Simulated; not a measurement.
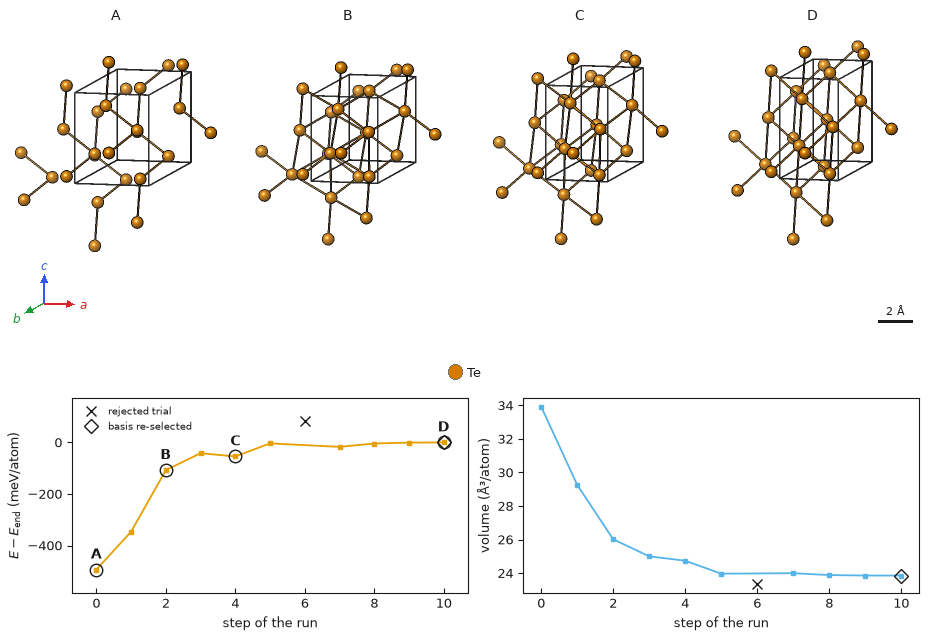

Frames of a relaxation of a crystal of Te (set up in P3_121), marked on the history of the run. The picture is a ball-and-stick view of the cell of the calculation, repeated 1 × 2 × 1 with one cell outlined, seen from a free direction.

The run lets cell and atoms move.

The calculation used Kohn-Sham DFT of a periodic cell, PBE, built-in PAW.

Input
```yaml
crystal:
  lattice:
    - [4.454, 0.0, 0.0]
    - [-2.227, 3.8572771485, 0.0]
    - [0.0, 0.0, 5.924]
  atoms:
    - { symbol: Te, position: [0.731, 0.731, 0.0] }
    - { symbol: Te, position: [0.0, 0.269, 0.6666666667] }
    - { symbol: Te, position: [0.269, 0.0, 0.3333333333] }
hamiltonian:
  xc: pbe
  pseudopotentials: { kind: paw }
kpoints:
  mp_grid: { grid: [7, 7, 5] }
scf:
  occupations: { method: fermi_dirac, width: 0.05 }
output:
  forces: true
  stress: true
  eigenvalues: true
relax:
  f_tol: 0.01
  max_steps: 40
  cell: { stress_tol: 0.05, p_target: 20.0 }
```

Launched with:
```bash
dft run input.yaml --threads 2 --pin off --max-ram 5632MiB --backend cpu --events-out ev --progress --plain --runs-dir out
```

What happens along the run?

Answer. The largest moves relative to the cell, 0.23 Å, are those of Te atoms. Cell: a = b 4.454 → 3.542 Å (−20.5 %), c 5.924 → 6.587 Å (+11.2 %). Volume −29.7 %. Among the contacts that change: Te–Te 4.454 → 3.542 Å, Te–Te 3.469 → 3.000 Å, Te–Te 2.865 → 3.000 Å. Bond angles that change, for instance: Te–Te–Te 102.3° → 107.6°. The space group (tolerance 0.01 Å) goes from P3_121 (No. 152) to R-3m (No. 166). Over 8 accepted moves (10 points after the start) the energy rises by 494 meV per atom. With the target pressure of 20 GPa, the enthalpy E + pV changes by −763 meV per atom. The largest force component goes from 0.15 to 0.00024 eV/Å. Pressure: 1.45 GPa at the start and 20.01 GPa at the end. The line search rejected the trial step at point 6 of the run, counted from 0. The SCF was repeated once at an unchanged geometry on a basis and grid sized afresh for the cell, which shifted the energy by 0.6 meV per atom at most. Energy changes below include the shifts from bases selected anew. From step 0 to 2: Te atoms move most (0.09 Å), volume −23.3 %, energy +386 meV per atom. From step 2 to 4: Te atoms move most (0.07 Å), volume −4.9 %, energy +53.1 meV per atom. From step 4 to 10: Te atoms move most (0.09 Å), volume −3.6 %, energy +54.3 meV per atom.

| step | E − E(0), meV/atom | largest force component, eV/Å | pressure, GPa | volume, Å³/atom | note |
| --- | --- | --- | --- | --- | --- |
| 0 | 0.00 | 0.1481 | 1.45 | 33.925 |  |
| 1 | 147.32 | 0.7693 | 10.90 | 29.265 |  |
| 2 | 386.14 | 0.7002 | 20.93 | 26.018 |  |
| 3 | 451.81 | 0.4408 | 22.57 | 25.001 |  |
| 4 | 439.28 | 0.3349 | 20.48 | 24.740 |  |
| 5 | 489.97 | 0.2463 | 20.80 | 23.968 |  |
| 6 | 575.14 | 0.0437 | 21.88 | 23.326 | rejected |
| 7 | 476.51 | 0.0601 | 19.57 | 23.996 |  |
| 8 | 489.55 | 0.0047 | 19.97 | 23.885 |  |
| 9 | 493.05 | 0.0002 | 20.01 | 23.857 |  |
| 10 | 493.62 | 0.0002 | 20.01 | 23.857 | same geometry, new basis |

Time and hardware: the PBE cell relaxation behind this (3 atoms in its input) needed 46 s of wall time on 2 threads of Intel Xeon Platinum 8259CL (Skylake/Cascade Lake), with a peak memory of 0.46 GiB. The host was shared with other jobs. The program was a development build.
